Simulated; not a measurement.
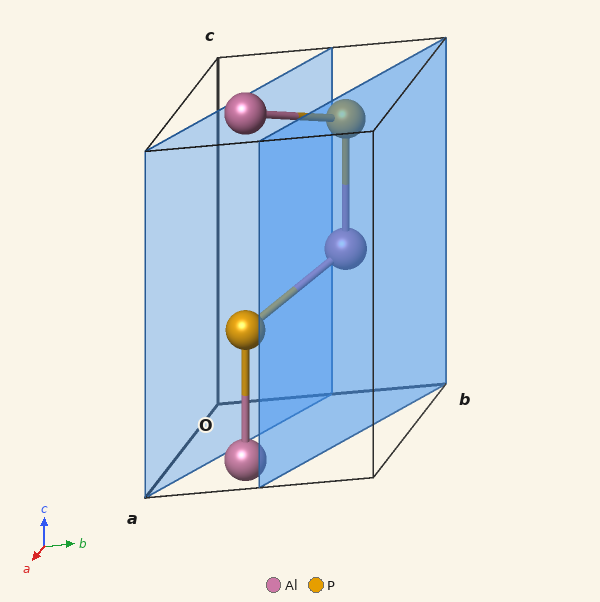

Crystal: AlP, the input geometry of an electronic-structure calculation (not necessarily at equilibrium). Every member of one family of equally spaced planes, hx + ky + lz = a whole number, that cuts the unit cell is shaded (one member passes through the origin O, touching the cell only at an edge or corner). The drawing is computed from the coordinates (standard cell, symmetry found to 0.002 Å).

a = 3.888 Å, b = 3.888 Å, c = 6.381 Å, α = 90.00°, β = 90.00°, γ = 120.00°.

Which (hkl) family is drawn?

(1 2 0), in four indices (1 2 −3 0); the opposite sign names the same planes. The member next to the origin meets the axes a at 1, b at 1/2, c never.

What is the spacing?

d = 1.273 Å.

Which atoms of the cell lie in these planes (within 0.03 Å)?

No atom.

The space group is P6₃mc (No. 186). How many reflections hkl are equivalent to this one (itself included), and does it occur?

12 reflections are equivalent in the Laue class 6/mmm. The space group allows the reflection.

Run time: a run of the PBE single point behind this (48 atoms in its input) took 4.6 s on 4 threads of Intel Xeon 6975P-C (Granite Rapids), with a peak memory of 1.7 GiB. The host was shared with other jobs. The program was a development build.
